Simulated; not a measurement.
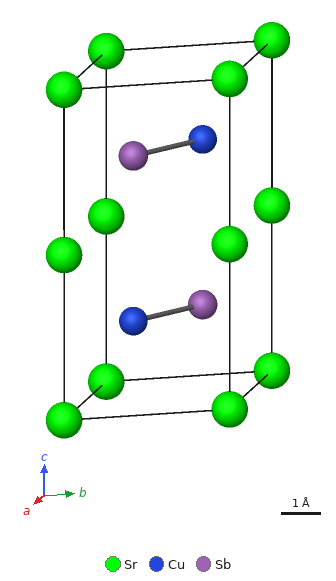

Normal modes of solid SrCuSb, space group P6₃/mmc (No. 194), at the zone centre. The picture is a ball-and-stick view of the cell of the calculation, seen slightly off an axis. Only the shorter bonds are drawn.

Computed with DFT PBEsol, scalar-relativistic, plane waves, PAW.

Input file:
```yaml
crystal:
  lattice:
    - [4.4564304665, 0.0, 0.0]
    - [-2.2282152332, 3.8593819942, 0.0]
    - [0.0, 0.0, 8.7915560169]
  atoms:
    - { symbol: Sr, position: [0.0, 0.0, 0.0] }
    - { symbol: Sr, position: [0.0, 0.0, 0.5] }
    - { symbol: Cu, position: [0.3333333333, 0.6666666667, 0.75] }
    - { symbol: Cu, position: [0.6666666667, 0.3333333333, 0.25] }
    - { symbol: Sb, position: [0.3333333333, 0.6666666667, 0.25] }
    - { symbol: Sb, position: [0.6666666667, 0.3333333333, 0.75] }
basis:
  ecutwfc: 420
kpoints:
  mp_grid: { grid: [9, 9, 4] }
hamiltonian:
  xc: pbesol
scf:
  occupations: { method: fermi_dirac, width: 0.15 }
output:
  eigenvalues: true
phonons:
  method: dfpt
  eigenvectors: true
```

Command:
```bash
dft run input.yaml --threads 2 --pin off --max-ram 7168MiB --backend cpu --events-out ev --progress --plain --runs-dir out
```

The frequencies depend somewhat on the k-mesh and the smearing.

> Give the spectrum at this point.

The calculation's cell holds 6 atoms, so there are 15 optical modes, in 10 levels. The optical modes span 2E₂g + 2A₂u + 2B₁g + E₂u + 2E₁u + B₂u. No level is unstable.

```tsv
level	symmetry	frequency (cm⁻¹)	activity
1	E₂g	66	Raman-active
2	A₂u	79	infrared-active
3	B₁g	82	silent
4	E₂u	94	silent
5	B₁g	98	silent
6	E₁u	112	infrared-active
7	A₂u	126	infrared-active
8	B₂u	139	silent
9	E₁u	192	infrared-active
10	E₂g	193	Raman-active
```

In this calculation the crystal has no gap, so free carriers would screen its infrared response.

The displacement patterns (one member of each degenerate set), 6 of the levels:

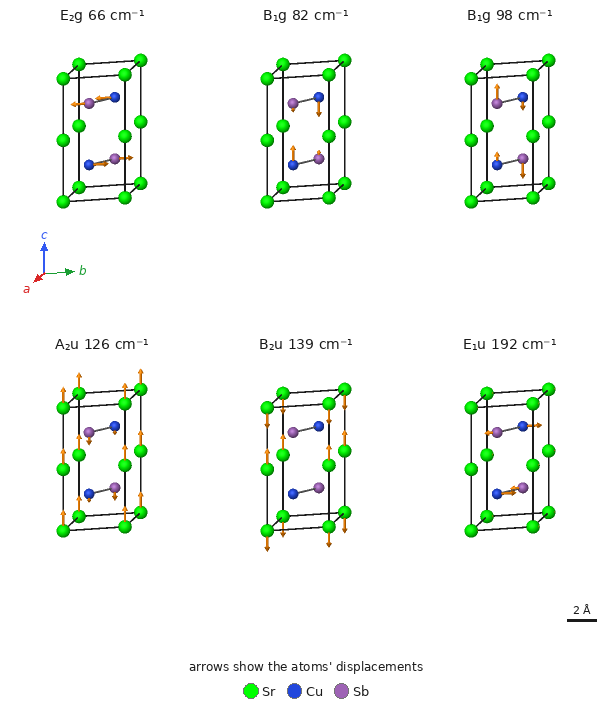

Run time: the PBEsol phonon run behind this took 2.3 min of wall time on 2 threads of Intel Xeon 6975P-C (Granite Rapids), with a peak memory of 2.5 GiB. The host was shared with other jobs. The program was a development build.
